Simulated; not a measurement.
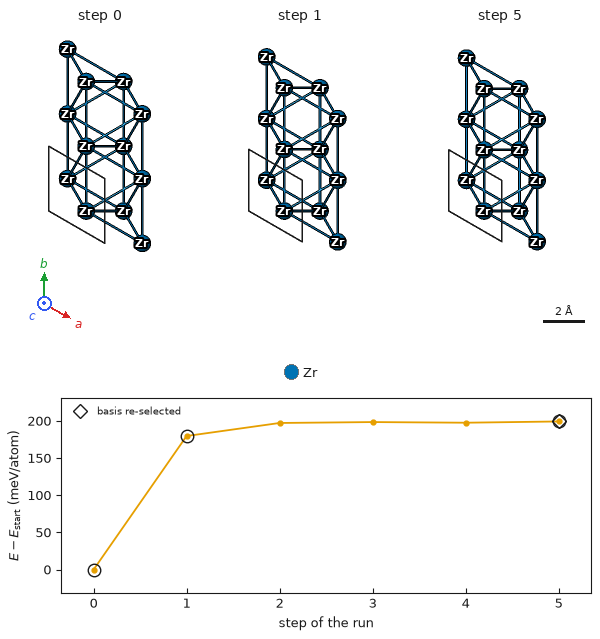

Frames of a relaxation of a crystal of Zr (set up in P6_3/mmc), marked on the history of the run. A ball-and-stick model of the cell of the calculation, repeated 2 × 3 × 1 with one cell outlined, seen along the c axis.

The run lets cell and atoms move.

Computed with Kohn-Sham DFT of a periodic cell, r2SCAN, built-in PAW.

Input file:
```yaml
crystal:
  lattice:
    - [3.232, 0.0, 0.0]
    - [-1.616, 2.798994105, 0.0]
    - [0.0, 0.0, 5.147]
  atoms:
    - { symbol: Zr, position: [0.6666666667, 0.3333333333, 0.75] }
    - { symbol: Zr, position: [0.3333333333, 0.6666666667, 0.25] }
hamiltonian:
  xc: r2scan
  pseudopotentials: { kind: paw }
kpoints:
  mp_grid: { grid: [9, 9, 5] }
scf:
  occupations: { method: fermi_dirac, width: 0.05 }
output:
  forces: true
  stress: true
  eigenvalues: true
relax:
  f_tol: 0.01
  max_steps: 40
  cell: { stress_tol: 0.05, p_target: 20.0 }
```

Command:
```bash
dft run input.yaml --threads 2 --pin off --max-ram 5632MiB --backend cpu --events-out ev --progress --plain --runs-dir out
```

Question: What happens along the run?

Answer: No atom moves by more than 0.005 Å relative to the cell. Cell: a = b 3.232 → 3.054 Å (−5.5 %), c 5.147 → 4.938 Å (−4.1 %). Volume −14.4 %. Near-neighbour distances that change, for instance: Zr–Zr 3.232 → 3.054 Å, Zr–Zr 3.179 → 3.034 Å. The space group stays P6_3/mmc (No. 194). After 4 accepted moves (5 points after the start) the energy has risen by 199 meV per atom. With the target pressure of 20 GPa, the enthalpy E + pV changes by −218 meV per atom. All forces vanish by symmetry, so only the cell relaxes. Pressure: 0.88 GPa at the start and 19.96 GPa at the end. At 1 point the geometry stayed and the basis and grid were re-selected for the new cell (energy shift of 1.7 meV per atom at most each time). Cost: 11 s on 2 threads of Arm Neoverse V2, on a shared host, peak memory 0.43 GiB. Energy changes below include the shifts from bases selected anew. From step 0 to 1: volume −13.7 %, energy +180 meV per atom. From step 1 to 5: volume −0.8 %, energy +19.6 meV per atom.

```tsv
step	E − E(0), meV/atom	pressure, GPa	volume, Å³/atom	note
0	0.00	0.88	23.281	
1	179.72	19.05	20.094	
2	197.24	20.07	19.944	
3	198.47	20.07	19.932	
4	197.59	20.00	19.939	
5	199.29	19.96	19.939	same geometry, new basis
```
